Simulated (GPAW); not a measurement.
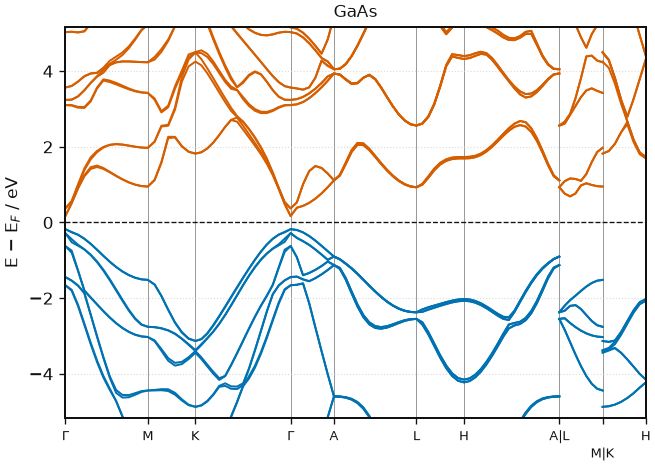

Band structure. Energies are counted from the Fermi level.

> What lattice type does the k path imply?

A hexagonal (primitive) lattice: the path Γ–M–K–Γ–A–L–H–A|L–M|K–H runs through the special points of its Brillouin zone.

The material is wurtzite GaAs, space group P6_3mc, 4 atoms in the cell; a = 3.994 Å, c = 6.586 Å (hexagonal axes).

Method: PBEsol, PAW data sets generated in the run's folder for this functional, spin-orbit coupling, no magnetisation, 8×8×4 k mesh, 600 eV cutoff, Fermi-Dirac smearing of 0.05 eV (GPAW 26.7.0).

> What does the band structure say about the gap?

A semiconductor. The gap along this path is 0.34 eV and direct: both edges lie at Γ.

> How much do the top valence band and the lowest conduction band disperse along the path?

The top valence band spans 3.0 eV and the lowest conduction band 2.5 eV.

> What are the direct gaps at A, M and L?

The direct gaps are 2.01 eV at A, 2.47 eV at M and 3.30 eV at L.

Spin-orbit coupling was added after a scalar SCF, so levels and gaps hold it while energy, forces, pressure and moments don't. This program's spin-orbit splittings come out too wide for heavy elements. LDA, GGA and most meta-GGA functionals understate gaps. The usual form of GaAs is zincblende. The potentials hold the d shell of Ga in the core, which widens gaps.

Timing: the PBEsol band structure behind this (4 atoms in its input) took 89 s on one thread of Arm Neoverse V2. The host was shared with other jobs.
